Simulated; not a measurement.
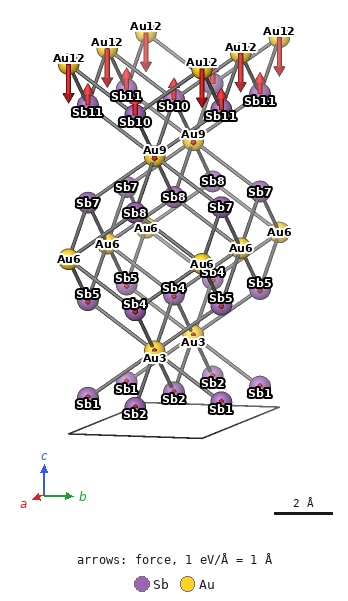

Starting geometry of a slab of composition Sb2Au with the computed forces as red arrows. Style: ball-and-stick. Shown: the 2 × 1 repeat of the cell, outlined in the plane, without the vacuum, slightly off an axis.

Level of theory: DFT PBE, scalar-relativistic, plane waves, PAW; settings changed.

Input
```yaml
crystal:
  lattice:
    - [4.8657908786, 0.0, 0.0]
    - [0.0, 4.8657908786, 0.0]
    - [0.0, 0.0, 27.0422180414]
  atoms:
    - { symbol: Sb, position: [0.5, 0.0, 0.2773441139] }
    - { symbol: Sb, position: [0.0, 0.5, 0.2773441139] }
    - { symbol: Au, position: [0.5, 0.5, 0.3409600813] }
    - { symbol: Sb, position: [0.0, 0.5, 0.4045760488] }
    - { symbol: Sb, position: [0.5, 0.0, 0.4045760488] }
    - { symbol: Au, position: [0.0, 0.0, 0.4681920163] }
    - { symbol: Sb, position: [0.5, 0.0, 0.5318079837] }
    - { symbol: Sb, position: [0.0, 0.5, 0.5318079837] }
    - { symbol: Au, position: [0.5, 0.5, 0.5954239512] }
    - { symbol: Sb, position: [0.0, 0.5, 0.6590399187] }
    - { symbol: Sb, position: [0.5, 0.0, 0.6590399187] }
    - { symbol: Au, position: [0.0, 0.0, 0.7226558861] }
basis:
  ecutwfc: 420
kpoints:
  mp_grid: { grid: [7, 7, 1] }
hamiltonian:
  xc: pbe
scf:
  occupations: { method: cold, width: 0.15 }
  mixing: { algorithm: anderson, beta: 0.9, ndim: 4 }
output:
  forces: true
  eigenvalues: true
relax:
  adjacent_minimum: "off"
  f_tol: 0.02
  max_steps: 60
efield:
  axis: 3
  dipole_correction: true
  ramp_width: 0.04
```

Launched with:
```bash
dft run input.yaml --threads 4 --pin off --max-ram 10240MiB --backend cpu --events-out ev --progress --plain --runs-dir out
```

Q: Is this structure relaxed? If not, where do the atoms go?

A: It isn't relaxed: the largest force vector, on Au12, is 1.40 eV/Å. The final displacements follow the starting forces only in part (cosine between the two patterns 0.78). Au12 moves most relative to the layer's centre: 0.54 Å along the normal (−c). By element the largest moves are Au 0.54 Å, Sb 0.15 Å. The cell doesn't change. Among the contacts that change: Sb10–Au12 2.980 → 2.692 Å, Au3–Sb4 2.980 → 2.908 Å, Au9–Sb10 2.980 → 3.002 Å, Sb4–Au6 2.980 → 2.962 Å. Among the angles between lasting bonds that change: Au12–Sb10–Au12 109.5° → 129.3°, Sb10–Au12–Sb10 109.5° → 129.3°, Sb10–Au12–Sb11 70.5° → 79.5°. The energy falls by 0.529 eV per cell of the calculation in 6 geometry steps. Largest force component: 1.4 eV/Å at the start, 0.0077 eV/Å at the end.

Run time: the run behind this (12 atoms in its input) took 2.3 min of wall time on 4 threads of Arm Neoverse V2, with a peak memory of 1.9 GiB. The host was shared, and the program was a development build.
